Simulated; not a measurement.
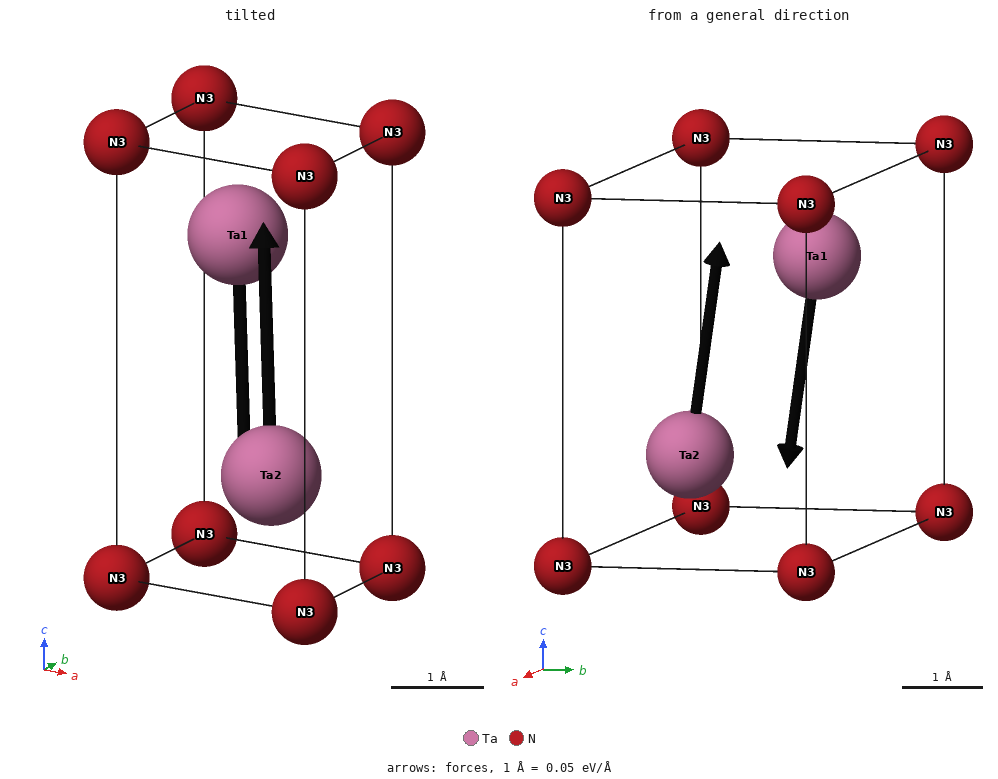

A spheres-only rendering, viewed slightly off an axis and from a general direction. The frame is the cell (the run's own, in a reduced setting); atoms at its boundary are shown with their periodic copies. The arrows are the computed forces on the atoms.

System: Ta₂N. Run with DFT PBEsol, scalar-relativistic, plane waves, PAW and these settings: a kinetic-energy cutoff of 420 eV, k-points about 0.13 Å⁻¹ apart, Gaussian smearing of 0.15 eV, no spin polarisation.

Is the structure at rest?

Answer. No. The atoms still feel forces of up to about 0.11 eV/Å, above a usual threshold of 0.01 to 0.03 eV/Å.

Which atom feels the largest force?

Answer. Ta1 and Ta2, about 0.11 eV/Å.

Starting structure: a structure listed in the Materials Project. The cell was then strained or its atoms displaced on purpose. A calculation with the program used it as input.

Run time: the PBEsol single point behind this (3 atoms in its input) needed 52 s on one thread of Intel Xeon Platinum 8259CL (Skylake/Cascade Lake), with a peak memory of 0.8 GiB. The host was shared, so the time is rough. The program was a development build.
